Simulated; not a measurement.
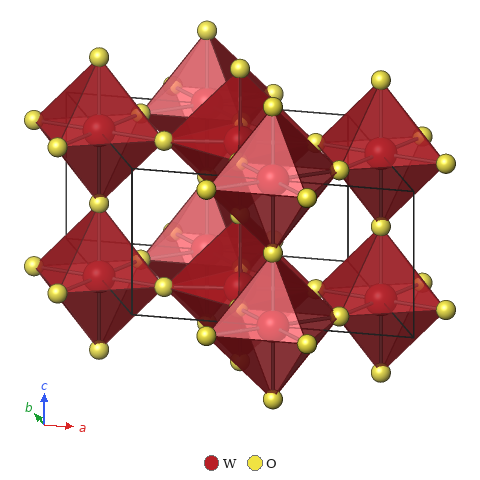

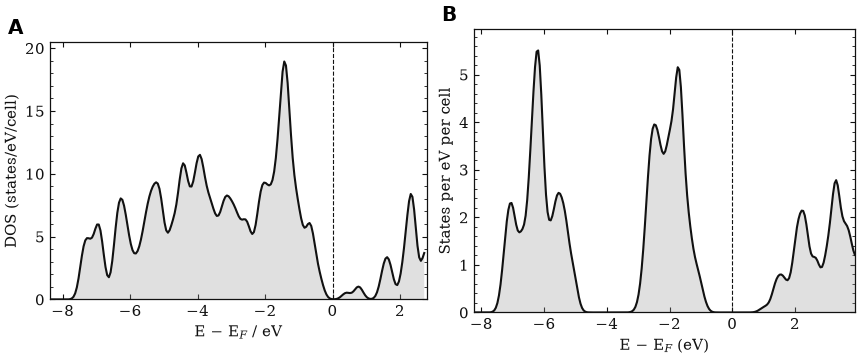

The first picture shows a structure, the second two computed total densities of states of different materials (energies from the Fermi level, put mid-gap where there is a gap; curves built from the levels of the k mesh are broadened by Gaussians of 0.3 to 0.4 eV). The structure was calculated with DFT, PBE, plane waves, PAW, no spin polarisation.

### Which plot belongs to the structure shown?

A. The structure is WO3, space group P6/mmm, 12 atoms in the cell, and the calculation gives a gap of 0.7 eV. The other plot: B is Li4NCl, space group P-1, 6 atoms in the cell, shear (xy) strain −1.7% (PBE, gap 1.8 eV).

Wall-clock times: PBE single point (6 atoms), 12 s; PBE band structure (12 atoms), 22 s. They ran on 4 threads of Arm Neoverse N1. Each time covers all that its run computed. The hosts were shared, and the program was a development build.
